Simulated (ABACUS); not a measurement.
**Band-structure run, with input and output: Pd (part 1 of 2)**

- system: Pd (Fm-3m, 1 atom in the cell)
- method: Kohn-Sham DFT of a periodic cell, AM05, GBRV ultrasoft 1.5 PBEsol, no spin polarisation (ABACUS 3.10.1)

The structure derives from an entry of the Crystallography Open Database.

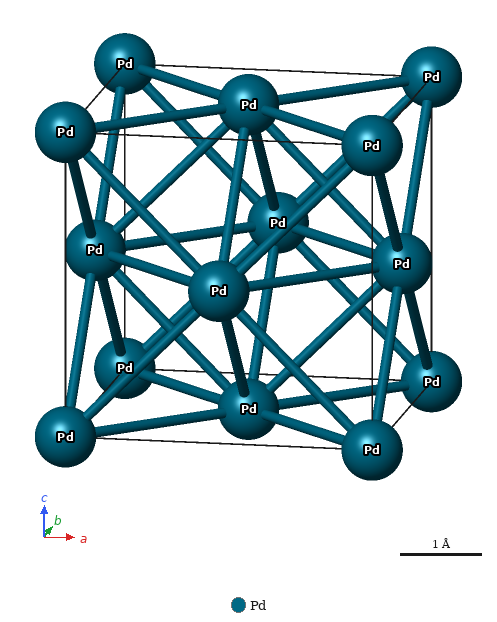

Fig. 1: The structure (ball-and-stick view of the cell 4 times as large as that of the calculation, set on its symmetry axes, seen slightly off an axis).

### Input file
```
INPUT_PARAMETERS
suffix              Pd
calculation         scf
basis_type          pw
pseudo_dir          ./
symmetry            1
dft_functional      GGA_X_AM05+GGA_C_AM05
ecutwfc             40
pseudo_rcut         10
nspin               1
nbands              18
ks_solver           dav
smearing_method     fd
smearing_sigma      0.00367493
scf_thr             1e-08
scf_nmax            100
mixing_type         broyden
mixing_beta         0.7
cal_force           1
cal_stress          1
ecutrho             320
out_chg             1
kpar                4
```

### File STRU
```
ATOMIC_SPECIES
Pd 106.4200 pd_pbesol_v1.4.uspp.F.UPF

LATTICE_CONSTANT
5.2019751464

LATTICE_VECTORS
0.0000000000 0.7071067812 0.7071067812
0.7071067812 0.0000000000 0.7071067812
0.7071067812 0.7071067812 0.0000000000

ATOMIC_POSITIONS
Cartesian

Pd
0.0
1
0.0000000000 0.0000000000 0.0000000000 1 1 1
```

### File KPT
```
K_POINTS
0
Gamma
10 10 10 0 0 0
```

Hardware: 4 threads of Intel Xeon (Sapphire Rapids), 16 GiB of memory available, shared host.

Run as:
```bash
OMP_NUM_THREADS=1 mpirun -np 4 abacus > log
```

### What the program printed
```
ABACUS v3.10.1

               Atomic-orbital Based Ab-initio Computation at UStc

 ------------------------------------------------------------------------------------

 READING GENERAL INFORMATION
                           global_out_dir = OUT.Pd/
                           global_in_card = INPUT
                               pseudo_dir = ./
                              orbital_dir =
                                    DSIZE = 4
                                    GSIZE = 1

 READING UNITCELL INFORMATION
                                    ntype = 1
                  lattice constant (Bohr) = 5.20198
              lattice constant (Angstrom) = 2.75277

 READING ATOM TYPE 1
                               atom label = Pd
                      L=0, number of zeta = 1
                      L=1, number of zeta = 1
                      L=2, number of zeta = 1
             number of atom for this type = 1

                        TOTAL ATOM NUMBER = 1
CARTESIAN COORDINATES ( UNIT =       5.201975146400 Bohr ).
    atom                   x                   y                   z     mag                  vx                  vy                  vz
tauc_Pd1            0.0000000000        0.0000000000        0.0000000000  0.0000        0.0000000000        0.0000000000        0.0000000000

                          Volume (Bohr^3) = 99.5382
                             Volume (A^3) = 14.75

 Lattice vectors: (Cartesian coordinate: in unit of a_0)
                   +0           +0.707107           +0.707107
            +0.707107                  +0           +0.707107
            +0.707107           +0.707107                  +0
 Reciprocal vectors: (Cartesian coordinate: in unit of 2 pi/a_0)
            -0.707107           +0.707107           +0.707107
            +0.707107           -0.707107           +0.707107
            +0.707107           +0.707107           -0.707107
 The esolver type has been set to : ksdft_pw

                PAO radial cut off (Bohr) = 10

 Read in pseudopotential file is pd_pbesol_v1.4.uspp.F.UPF
                     pseudopotential type = US
          exchange-correlation functional = PBEsol
                 nonlocal core correction = 1
                        valence electrons = 16
                                     lmax = 2
                           number of zeta = 4
                     number of projectors = 6
                           L of projector = 0
                           L of projector = 0
                           L of projector = 1
                           L of projector = 1
                           L of projector = 2
                           L of projector = 2
 XC functional updated to : GGA_X_AM05+GGA_C_AM05
          exchange-correlation functional = GGA_X_AM05+GGA_C_AM05
     initial pseudo atomic orbital number = 12

 SETUP THE ELECTRONS NUMBER
            electron number of element Pd = 16
      total electron number of element Pd = 16
            AUTOSET number of electrons:  = 16
                           occupied bands = 8
                                   NBANDS = 18
                                   NLOCAL = 9

%%%%%%%%%%%%%%%%%%%%%%%%%%%%%%%%%%%%%%%%%%%%%%%%%%%%%%%%%%%%%%%%%%%%%%%%%%%%%%%%%%%%%%%%%%%%%%%%%%%%%%%%%%
 Warning: the number of valence electrons in pseudopotential > 10 for Pd: [Kr] 4d10
 Pseudopotentials with additional electrons can yield (more) accurate outcomes, but may be less efficient.
 If you're confident that your chosen pseudopotential is appropriate, you can safely ignore this warning.
%%%%%%%%%%%%%%%%%%%%%%%%%%%%%%%%%%%%%%%%%%%%%%%%%%%%%%%%%%%%%%%%%%%%%%%%%%%%%%%%%%%%%%%%%%%%%%%%%%%%%%%%%%

 SETUP THE PLANE WAVE BASIS
 energy cutoff for charge/potential (unit:Ry) = 160
            fft grid for charge/potential = [ 24, 24, 24 ]
                        fft grid division = [ 1, 1, 1 ]
        big fft grid for charge/potential = [ 30, 30, 30 ]
                                     nbxx = 27000
                                     nrxx = 13824

 SETUP PLANE WAVES FOR CHARGE/POTENTIAL
                    number of plane waves = 3479
                         number of sticks = 301

 PARALLEL PW FOR CHARGE/POTENTIAL
     PROC   COLUMNS(POT)             PW
        1            301           3479
 --------------- sum -------------------
        1            301           3479
                            number of |g| = 76
                                  max |g| = 109.5
                                  min |g| = 0

 energy cutoff for dense charge/potential (unit:Ry) = 320
      fft grid for dense charge/potential = [ 30, 30, 30 ]
                                     nrxx = 27000

 SETUP PLANE WAVES FOR dense CHARGE/POTENTIAL
                    number of plane waves = 9577
                         number of sticks = 595

 PARALLEL PW FOR dense CHARGE/POTENTIAL
     PROC   COLUMNS(POT)             PW
        1            595           9577
 --------------- sum -------------------
        1            595           9577
                            number of |g| = 149
                                  max |g| = 218
                                  min |g| = 0

----------- Double Check Mixing Parameters Begin ------------
mixing_type: broyden
mixing_beta: 0.7
mixing_gg0: 1
mixing_gg0_min: 0.1
mixing_ndim: 8
----------- Double Check Mixing Parameters End ------------

 LATTICE VECTORS: (CARTESIAN COORDINATE: IN UNIT OF A0)
                   +0           +0.707107           +0.707107
            +0.707107                  +0           +0.707107
            +0.707107           +0.707107                  +0
                       right hand lattice = 1
                                   NORM_A = 1
                                   NORM_B = 1
                                   NORM_C = 1
                           ALPHA (DEGREE) = 60
                           BETA  (DEGREE) = 60
                           GAMMA (DEGREE) = 60

 The lattice vectors have been changed (STRU_SIMPLE.cif)

(for optimal symmetric configuration:)
                             BRAVAIS TYPE = 3
                     BRAVAIS LATTICE NAME = 03. Cubic F (face-centered)
                                    ibrav = 3
                                    IBRAV = 3
                                  BRAVAIS = FACE CENTERED CUBIC
                       LATTICE CONSTANT A = 1.41421
Original cell was already a primitive cell.
                        ROTATION MATRICES = 48
              PURE POINT GROUP OPERATIONS = 48
                   SPACE GROUP OPERATIONS = 48
                              POINT GROUP = O_h
               POINT GROUP IN SPACE GROUP = O_h

 SETUP K-POINTS
                                    nspin = 1
                   Input type of k points = Monkhorst-Pack(Gamma)
                                   nkstot = 1000
                       right hand lattice = 1
(for reciprocal lattice: )
                             BRAVAIS TYPE = 2
                     BRAVAIS LATTICE NAME = 02. Cubic I (body-centered)
                                    ibrav = 2
                       right hand lattice = 1
(for k-lattice: )
                             BRAVAIS TYPE = 2
                     BRAVAIS LATTICE NAME = 02. Cubic I (body-centered)
                                    ibrav = 2
                       right hand lattice = 1
                        ROTATION MATRICES = 48
                               nkstot_ibz = 47
K-POINTS REDUCTION ACCORDING TO SYMMETRY
     IBZ    DIRECT_X    DIRECT_Y    DIRECT_Z  WEIGHT  ibz2bz
       1  0.00000000  0.00000000  0.00000000  0.0010       0
       2  0.10000000  0.10000000  0.10000000  0.0080       1
       3  0.20000000  0.20000000  0.20000000  0.0080       2
       4  0.30000000  0.30000000  0.30000000  0.0080       3
       5  0.40000000  0.40000000  0.40000000  0.0080       4
       6  0.50000000  0.50000000  0.50000000  0.0040       5
       7  0.10000000  0.10000000  0.00000000  0.0060      11
       8  0.20000000  0.20000000  0.10000000  0.0240      12
       9  0.30000000  0.30000000  0.20000000  0.0240      13
      10  0.40000000  0.40000000  0.30000000  0.0240      14
      11  0.50000000  0.50000000  0.40000000  0.0240      15
      12  0.50000000  0.40000000  0.40000000  0.0240      16
      13  0.40000000  0.30000000  0.30000000  0.0240      17
      14  0.30000000  0.20000000  0.20000000  0.0240      18
      15  0.10000000  0.10000000  0.20000000  0.0120      19
      16  0.20000000  0.20000000  0.00000000  0.0060      22
      17  0.30000000  0.30000000  0.10000000  0.0240      23
      18  0.40000000  0.40000000  0.20000000  0.0240      24
      19  0.50000000  0.50000000  0.30000000  0.0240      25
      20 -0.40000000  0.40000000  0.40000000  0.0240      26
      21  0.50000000  0.30000000  0.30000000  0.0240      27
      22  0.40000000  0.20000000  0.20000000  0.0120      28
      23  0.30000000  0.30000000  0.00000000  0.0060      33
      24  0.40000000  0.40000000  0.10000000  0.0240      34
      25  0.50000000  0.50000000  0.20000000  0.0240      35
      26 -0.30000000  0.40000000  0.40000000  0.0240      36
      27 -0.40000000  0.30000000  0.30000000  0.0120      37
      28  0.40000000  0.40000000  0.00000000  0.0060      44
      29  0.50000000  0.50000000  0.10000000  0.0240      45
      30 -0.20000000  0.40000000  0.40000000  0.0120      46
[... 17 further k points ...]

                               nkstot now = 47
[... K-POINTS DIRECT COORDINATES: 47 rows ...]

           k-point number in this process = 12
       minimum distributed K point number = 11
[... stars of the k points ...]

[... K-POINTS CARTESIAN COORDINATES: 12 rows ...]

[... K-POINTS DIRECT COORDINATES: 12 rows ...]

 SETUP PLANE WAVES FOR WAVE FUNCTIONS
     energy cutoff for wavefunc (unit:Ry) = 40
              fft grid for wave functions = [ 24, 24, 24 ]
                    number of plane waves = 609
                         number of sticks = 91

 PARALLEL PW FOR WAVE FUNCTIONS
     PROC   COLUMNS(POT)             PW
        1             91            609
 --------------- sum -------------------
        1             91            609

 SETUP NONLOCAL PSEUDOPOTENTIALS IN PLANE WAVE BASIS
 Pd non-local projectors:
 projector 1 L=0
 projector 2 L=0
 projector 3 L=1
 projector 4 L=1
 projector 5 L=2
 projector 6 L=2
      TOTAL NUMBER OF NONLOCAL PROJECTORS = 18

 Init Non-Local PseudoPotential table :
 Init Non-Local-Pseudopotential done.

                                     npwx = 434

 Make real space PAO into reciprocal space.
       max mesh points in Pseudopotential = 767
     dq(describe PAO in reciprocal space) = 0.01
                                    max q = 763

 number of pseudo atomic orbitals for Pd is 4
WARNING: norm of atomic wavefunction # 3 of atomic type Pd is 0.999938, renormalized
WARNING: norm of atomic wavefunction # 4 of atomic type Pd is 0.995317, renormalized

 -------------------------------------------
 SELF-CONSISTENT
 -------------------------------------------
                                 init_chg = atomic

 PW ALGORITHM --------------- ION=   1  ELEC=   1--------------------------------

 Density error is 1.17816124161
                          Error Threshold = 0.01
----------------------------------------------------------
     Energy           Rydberg                 eV
----------------------------------------------------------
 E_KohnSham     -198.0477076363      -2694.5772996918
 E_Harris       -209.2237023656      -2846.6345088281
 E_Fermi        1.6608862729         22.5975170420
```
